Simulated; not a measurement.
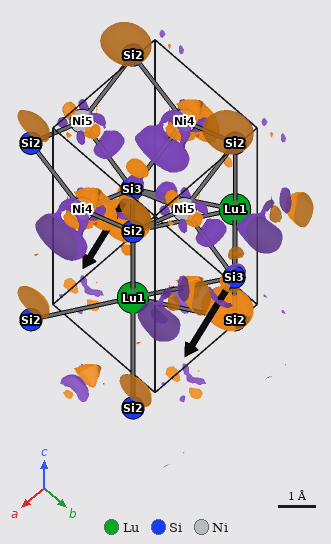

*LuSi₂Ni₂. Si3 was moved by 0.05 Å roughly along [1 0 −1] in the axes of the cell drawn (arrow, not to scale). Change of the density less the rigid motion of the neutral atom's own density: orange surfaces at +0.003 and purple ones at −0.003 e/Å³, in the cell of the calculation (origin moved) seen along [111].*

Space group I4/mmm; spin-polarised.

All numbers below come from DFT PBE, scalar-relativistic, plane waves, PAW.

In a PAW calculation such maps are meaningful between the atoms, not at the nuclei.

### Describe the electronic response.

About 0.03 e is rearranged in the cell. Outside the cores the largest gain, 0.008 e/Å³, lies 1.1 Å from a silicon nucleus, and the largest loss, 0.012 e/Å³, lies 0.9 Å from a nickel nucleus and 1.4 Å from a silicon one.

### What restoring force does the calculation give for this move?

The force on it changes by 0.55 eV/Å along the move, against it: a stiffness of about 11 eV/Å² for this sublattice shift.

Run times: of two timed runs behind this (inputs of 5 atoms), the shorter took 1.9 min of wall time and the longer 9.2 min, on 2 threads of Arm Neoverse N1. The hosts were shared, so the times are rough. The program was a development build.
